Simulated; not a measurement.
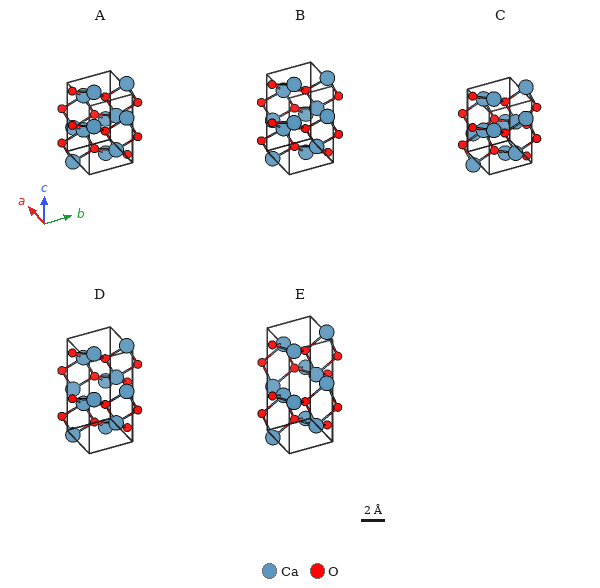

5 geometries from one relaxation of solid CaO (a generated structure, set up in P4/nmm) (coarse preliminary run), in shuffled order. The picture is a ball-and-stick view of the cell of the calculation, seen from a free direction.

Case: Sn → Ca on all its sites, cell and atoms relaxed.

The calculation used DFT PBEsol, scalar-relativistic, plane waves, PAW. Set-up: plane-wave cutoff 420 eV; k-point mesh 6 × 6 × 2; occupations gaussian; smearing width 0.1 eV; no spin polarisation; cell and atoms relaxed; force threshold 0.05 eV/Å; at most 60 steps.

Put them in the order of the run, from the start to the converged end.

E, D, B, A, C. They are steps 0, 3, 6, 8, 14, at +823 meV per atom, +108 meV per atom, +59.4 meV per atom, +22.0 meV per atom relative to the last. The energy falls by 823 meV per atom in 12 accepted moves (14 points after the start). The largest force component goes from 4.2 to 0.0069 eV/Å. Pressure: −11.81 GPa at the start and −0.36 GPa at the end. The line search rejected the trial step at point 11 of the run, counted from 0. The SCF was repeated once at an unchanged geometry on a basis and grid sized afresh for the cell, which shifted the energy by 2.7 meV per atom at most. The largest moves relative to the cell, 0.11 Å, are those of Ca atoms. O stays in place. The volume changes by −41.1 %, with a = b 4.241 → 4.161 Å (−1.9 %), c 10.591 → 6.485 Å (−38.8 %). Some distances before and after: Ca–Ca 5.295 → 3.242 Å, Ca–Ca 4.054 → 3.276 Å, Ca–Ca 3.948 → 3.449 Å, Ca–O 2.479 → 2.267 Å. Bond angles that change, for instance: O–Ca–O 117.6° → 133.2°, Ca–O–Ca 117.6° → 133.2°, O–Ca–O 74.4° → 80.9°. The space group stays P4/nmm (No. 129).

Limits of the set-up: without a dispersion correction the spacing of layers or molecules that only dispersion holds together is unreliable.

The PBEsol cell relaxation behind this (8 atoms in its input) needed 57 s of wall time on 2 threads of Intel Xeon Platinum 8375C (Ice Lake), with a peak memory of 0.58 GiB. The command was `dft run input.yaml --threads 2 --pin off --max-ram 5120MiB --backend cpu --events-out ev --progress --plain --runs-dir out`. The host was shared, so the time is rough. The program was a development build.
